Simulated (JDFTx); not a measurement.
## BAs: band-structure run

BAs (F-43m, 2 atoms in the cell), computed with Kohn-Sham DFT of a periodic cell, PBE, PseudoDojo-SR-PBE-0.5-standard, no spin polarisation (JDFTx 1.7.0 (patched build)).

The structure derives from an entry of the Crystallography Open Database.

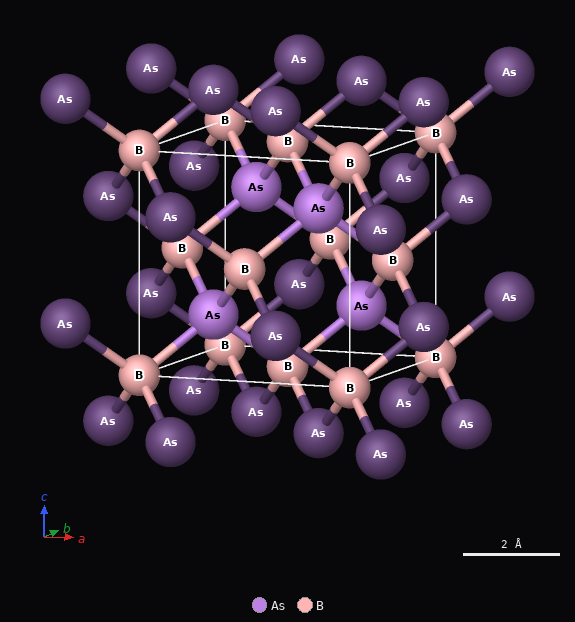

Fig. 1: The input geometry (ball-and-stick view of the cell 4 times as large as that of the calculation, set on its symmetry axes, seen slightly off an axis; neighbours outside the cell are drawn fainter). Near neighbours in the crystal (not all of them lie inside the picture): As has 4 B at 2.07 Å; B has 4 As at 2.07 Å.

Results in brief:

```tsv
quantity	value
outcome	converged
space group (tolerance 0.01 Å)	F-43m (216)
electrons treated	18
gap on the band path	1.22 eV
hardware	1 thread of Arm Neoverse V2, 24 GiB of memory available, shared host
wall time	19 s
peak memory	0.11 GiB
```

Input:
```
lattice Face-Centered Cubic 9.0272216973
coords-type Lattice
ion As     0.7500000000     0.7500000000     0.7500000000 1
ion B      0.0000000000     0.0000000000     0.0000000000 1

ion-species pseudo/As.upf
ion-species pseudo/B.upf
elec-cutoff 42 336
elec-ex-corr gga-PBE
elec-smearing Fermi 0.0018374661
elec-n-bands 15
electronic-minimize nIterations 30 energyDiffThreshold 1e-06
davidson-band-ratio 1.3
forces-output-coords Cartesian
include path.kpoints
symmetries none
fix-electron-density run.$VAR

dump-name bands.$VAR
dump End Ecomponents EigStats BandEigs Kpoints Forces
```

File path.kpoints:
```
kpoint +0.0000000000 +0.0000000000 +0.0000000000 0.020000000000
kpoint +0.0714285714 +0.0000000000 +0.0714285714 0.020000000000
kpoint +0.1428571429 +0.0000000000 +0.1428571429 0.020000000000
kpoint +0.2142857143 +0.0000000000 +0.2142857143 0.020000000000
kpoint +0.2857142857 +0.0000000000 +0.2857142857 0.020000000000
kpoint +0.3571428571 +0.0000000000 +0.3571428571 0.020000000000
kpoint +0.4285714286 +0.0000000000 +0.4285714286 0.020000000000
kpoint +0.5000000000 +0.0000000000 +0.5000000000 0.020000000000
kpoint +0.5000000000 +0.0833333333 +0.5833333333 0.020000000000
kpoint +0.5000000000 +0.1666666667 +0.6666666667 0.020000000000
kpoint +0.5000000000 +0.2500000000 +0.7500000000 0.020000000000
kpoint +0.4375000000 +0.3125000000 +0.7500000000 0.020000000000
kpoint +0.3750000000 +0.3750000000 +0.7500000000 0.020000000000
kpoint +0.3281250000 +0.3281250000 +0.6562500000 0.020000000000
kpoint +0.2812500000 +0.2812500000 +0.5625000000 0.020000000000
kpoint +0.2343750000 +0.2343750000 +0.4687500000 0.020000000000
kpoint +0.1875000000 +0.1875000000 +0.3750000000 0.020000000000
kpoint +0.1406250000 +0.1406250000 +0.2812500000 0.020000000000
kpoint +0.0937500000 +0.0937500000 +0.1875000000 0.020000000000
kpoint +0.0468750000 +0.0468750000 +0.0937500000 0.020000000000
kpoint +0.0000000000 +0.0000000000 +0.0000000000 0.020000000000
kpoint +0.0833333333 +0.0833333333 +0.0833333333 0.020000000000
kpoint +0.1666666667 +0.1666666667 +0.1666666667 0.020000000000
kpoint +0.2500000000 +0.2500000000 +0.2500000000 0.020000000000
kpoint +0.3333333333 +0.3333333333 +0.3333333333 0.020000000000
kpoint +0.4166666667 +0.4166666667 +0.4166666667 0.020000000000
kpoint +0.5000000000 +0.5000000000 +0.5000000000 0.020000000000
kpoint +0.5250000000 +0.4500000000 +0.5250000000 0.020000000000
kpoint +0.5500000000 +0.4000000000 +0.5500000000 0.020000000000
kpoint +0.5750000000 +0.3500000000 +0.5750000000 0.020000000000
kpoint +0.6000000000 +0.3000000000 +0.6000000000 0.020000000000
kpoint +0.6250000000 +0.2500000000 +0.6250000000 0.020000000000
kpoint +0.5625000000 +0.2500000000 +0.6875000000 0.020000000000
kpoint +0.5000000000 +0.2500000000 +0.7500000000 0.020000000000
kpoint +0.5000000000 +0.2916666667 +0.7083333333 0.020000000000
kpoint +0.5000000000 +0.3333333333 +0.6666666667 0.020000000000
kpoint +0.5000000000 +0.3750000000 +0.6250000000 0.020000000000
kpoint +0.5000000000 +0.4166666667 +0.5833333333 0.020000000000
kpoint +0.5000000000 +0.4583333333 +0.5416666667 0.020000000000
kpoint +0.5000000000 +0.5000000000 +0.5000000000 0.020000000000
kpoint +0.4791666667 +0.4791666667 +0.5416666667 0.020000000000
kpoint +0.4583333333 +0.4583333333 +0.5833333333 0.020000000000
kpoint +0.4375000000 +0.4375000000 +0.6250000000 0.020000000000
kpoint +0.4166666667 +0.4166666667 +0.6666666667 0.020000000000
kpoint +0.3958333333 +0.3958333333 +0.7083333333 0.020000000000
kpoint +0.3750000000 +0.3750000000 +0.7500000000 0.020000000000
kpoint +0.6250000000 +0.2500000000 +0.6250000000 0.020000000000
kpoint +0.5833333333 +0.1666666667 +0.5833333333 0.020000000000
kpoint +0.5416666667 +0.0833333333 +0.5416666667 0.020000000000
kpoint +0.5000000000 +0.0000000000 +0.5000000000 0.020000000000
```

Launch command:
```bash
jdftx -c 1 -i bands.in -o bands.out
```

The program's output:
```
*************** JDFTx 1.7.0 (patched build) ***************

Input parsed successfully to the following command list (including defaults):
[... the input with its defaults ...]

---------- Initializing the Grid ----------
R =
[            0      4.51361      4.51361  ]
[      4.51361            0      4.51361  ]
[      4.51361      4.51361            0  ]
unit cell volume = 183.909
G =
[  -0.696026   0.696026   0.696026  ]
[   0.696026  -0.696026   0.696026  ]
[   0.696026   0.696026  -0.696026  ]
Minimum fftbox size, Smin = [  56  56  56  ]
Chosen fftbox size, S = [  56  56  56  ]

---------- Initializing tighter grid for wavefunction operations ----------
R =
[            0      4.51361      4.51361  ]
[      4.51361            0      4.51361  ]
[      4.51361      4.51361            0  ]
unit cell volume = 183.909
G =
[  -0.696026   0.696026   0.696026  ]
[   0.696026  -0.696026   0.696026  ]
[   0.696026   0.696026  -0.696026  ]
Minimum fftbox size, Smin = [  40  40  40  ]
Chosen fftbox size, S = [  40  40  40  ]

---------- Exchange Correlation functional ----------
Initalized PBE GGA exchange.
Initalized PBE GGA correlation.

---------- Setting up pseudopotentials ----------
Width of ionic core gaussian charges (only for fluid interactions / plotting) set to 0

Reading pseudopotential file 'pseudo/As.upf':
  'As' pseudopotential, 'PBE' functional
  Generated using ONCVPSP code by D. R. Hamann
  15 valence electrons, 3 orbitals, 6 projectors, 1001 radial grid points, with lMax = 2
    3D    l: 2   occupation: 10.0   eigenvalue: -1.493697
    4S    l: 0   occupation:  2.0   eigenvalue: -0.532653
    4P    l: 1   occupation:  3.0   eigenvalue: -0.190913
  Core radius for overlap checks: 1.74 bohrs.

Reading pseudopotential file 'pseudo/B.upf':
  'B' pseudopotential, 'PBE' functional
  Generated using ONCVPSP code by D. R. Hamann
  3 valence electrons, 2 orbitals, 4 projectors, 1001 radial grid points, with lMax = 1
    2S    l: 0   occupation:  2.0   eigenvalue: -0.347027
    2P    l: 1   occupation:  1.0   eigenvalue: -0.132548
  Core radius for overlap checks: 1.18 bohrs.

Initialized 2 species with 2 total atoms.

Folded 50 k-points by 1x1x1 to 50 k-points.

---------- Setting up k-points, bands, fillings ----------
No reducable k-points.
Computing the number of bands and number of electrons
Calculating initial fillings.
nElectrons:  18.000000   nBands: 15   nStates: 50

----- Setting up reduced wavefunction bases (one per k-point) -----
average nbasis = 2391.700 , ideal nbasis = 2390.949

---------- Setting up ewald sum ----------
Optimum gaussian width for ewald sums = 2.050004 bohr.
Real space sum over 1331 unit cells with max indices [  5  5  5  ]
Reciprocal space sum over 2197 terms with max indices [  6  6  6  ]

---------- Allocating electronic variables ----------
Reading n from file 'run.n' ... done
Initializing wave functions:  linear combination of atomic orbitals
Note: number of bands (15) exceeds available atomic orbitals (13)

----------- Band structure minimization -------------
Minimization will be done independently for each quantum number.

---- Minimization of quantum number:     0  [ +0.0000000 +0.0000000 +0.0000000 ]  0.040000000 ----
BandDavidson: Iter:   0  Eband: +0.054620514596080
BandDavidson: Iter:   1  Eband: +0.025077924682833  dEband: -2.954259e-02
BandDavidson: Iter:   2  Eband: +0.021012729430410  dEband: -4.065195e-03
BandDavidson: Iter:   3  Eband: +0.020331539326196  dEband: -6.811901e-04
[... 698 lines of inner loops ...]
BandDavidson: Iter:   8  Eband: +0.027372911373657  dEband: -1.117326e-06
BandDavidson: Iter:   9  Eband: +0.027372460472117  dEband: -4.509015e-07
BandDavidson: Converged (dEband<1.000000e-06)
	FillingsUpdate:  mu: +0.440377189  nElectrons: 18.000000

Dumping 'bands.eigStats' ...
	eMin: -0.903070 at state 7 ( [ +0.500000 +0.000000 +0.500000 ] spin 0 )
	HOMO: +0.416816 at state 20 ( [ +0.000000 +0.000000 +0.000000 ] spin 0 )
	mu  : +0.440377
	LUMO: +0.461559 at state 6 ( [ +0.428571 +0.000000 +0.428571 ] spin 0 )
	eMax: +1.051402 at state 7 ( [ +0.500000 +0.000000 +0.500000 ] spin 0 )
	HOMO-LUMO gap: +0.044743
	Optical gap  : +0.120998 at state 20 ( [ +0.000000 +0.000000 +0.000000 ] spin 0 )
Done!
```
